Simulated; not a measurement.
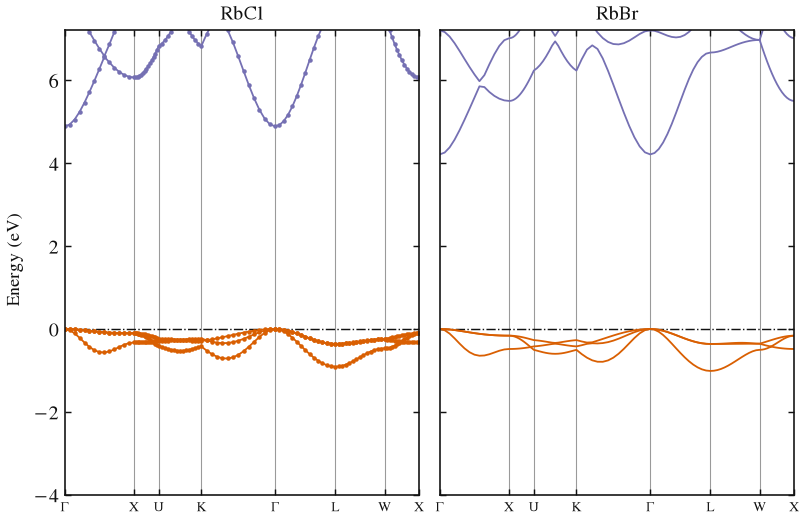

Band structures of two compounds with space group Fm-3m and 2 atoms in the cell that differ in one element, each in its own cell. Zero is the valence-band top, or the Fermi level for a metal. Computed with an electronic-structure code: DFT, PBEsol, PAW with the program's default frozen-core files, scalar-relativistic, no spin polarisation.

### What does putting Br in place of Cl do to the gap?

Gaps along the path: RbCl 4.89 eV (direct), at 35.1 Å³ per atom; RbBr 4.21 eV (direct), at 40.3 Å³ per atom. Going from Cl to the heavier Br narrows the gap by 0.68 eV.

Run times: of two timed runs behind this, the shorter took 10 s of wall time and the longer 11 s, on one thread of Intel Xeon 6975P-C (Granite Rapids). Shared hosts; development build.
